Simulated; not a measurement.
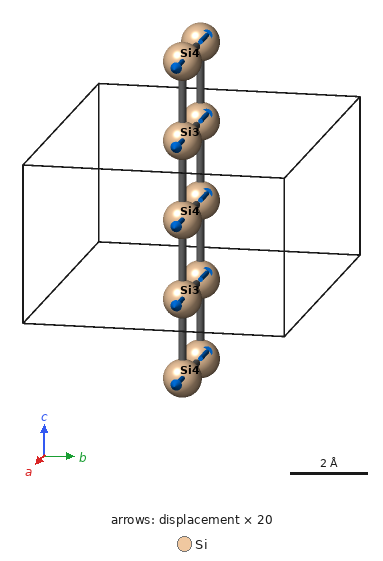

A relaxation of a wire of composition Si. The starting structure is drawn; blue arrows show the displacements (the part carried along by the change of the cell is left out), magnified 20 times.

Style: ball-and-stick. Shown: the cell of the calculation, with the vacuum cut short, slightly off an axis.

Case: ladder chain of atoms.

Theory: DFT PBE, scalar-relativistic, plane waves, PAW. Set-up: plane-wave cutoff 420 eV; k-point mesh 1 × 1 × 15; occupations gaussian; smearing width 0.05 eV; collinear spin; cell relaxed at fixed a, b, alpha, beta, gamma; force threshold 0.01 eV/Å; at most 45 steps.

**What did the optimiser do to the structure, and how much energy did it gain?**

The largest moves relative to the structure's centre, 0.052 Å, are those of Si atoms. Along the periodic axis the drawn cell goes c 4.263 → 4.626 Å (+8.5 %). Among the contacts that change: Si–Si 2.132 → 2.313 Å, Si–Si 2.238 → 2.342 Å. Over 6 accepted moves (8 points after the start) the energy falls by 0.659 eV per cell of the calculation. The largest force component goes from 0.82 to 0.0089 eV/Å. The line search rejected the trial step at point 5 of the run, counted from 0. At 1 point the geometry stayed and the basis and grid were re-selected for the new cell (energy shift of 3.1 meV per cell of the calculation at most each time). The program noted that the starting moments weren't kept. The run may lie on a higher electronic state than the lowest, so the end point isn't shown to be the ground-state structure.

Limits of the set-up: the k-point mesh may be coarse for a cell with partly filled bands.

Timing: a run of the PBE cell relaxation behind this (4 atoms in its input) took 80 s on 2 threads of Arm Neoverse V1, with a peak memory of 0.64 GiB. Launch command: `dft run input.yaml --threads 2 --pin off --max-ram 5120MiB --backend cpu --events-out ev --progress --plain --runs-dir out`. The host was shared, so the time is rough. The program was a development build.
